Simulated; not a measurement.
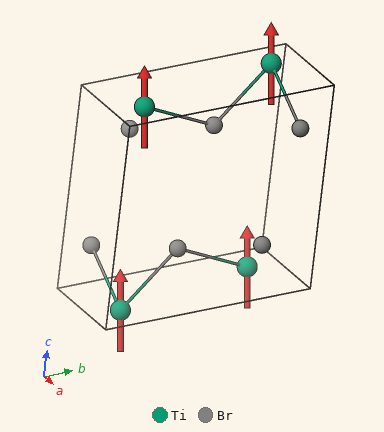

The crystal in a ball-and-stick representation, seen slightly off an axis. Lines trace the edges of the cell (the run's own, in a reduced setting). Arrows are the site magnetic moments above 0.25 μB (those induced on non-metal atoms are left out); longer means larger, and red and blue are up and down (without spin-orbit coupling the axis itself is arbitrary).

This is the state reached for TiBr3. Run with an electronic-structure code, DFT PBE+D3(BJ), scalar-relativistic, plane waves, PAW and these settings: a cutoff energy of 420 eV, k-points about 0.20 Å⁻¹ apart, Gaussian smearing of 0.1 eV, collinear spins.

Question: Classify the order and state the moments.

Answer: Ferromagnetic (within this cell). Site moments: 2 Ti +0.8 μB. The net spin moment of the whole cell is 2.0 μB, including what lies between the atoms and on sites without an arrow.

The structure was taken from a structure based on an entry of the Crystallography Open Database. This is the structure after a relaxation with the program, DFT PBE+D3(BJ), scalar-relativistic, plane waves, PAW.

Cost: the PBE+D3(BJ) cell relaxation behind this (8 atoms in its input) took 7.8 min of wall time on 2 threads of Intel Xeon Platinum 8488C (Sapphire Rapids), with a peak memory of 1.6 GiB. The host was shared, so the time is rough. The program was a development build.
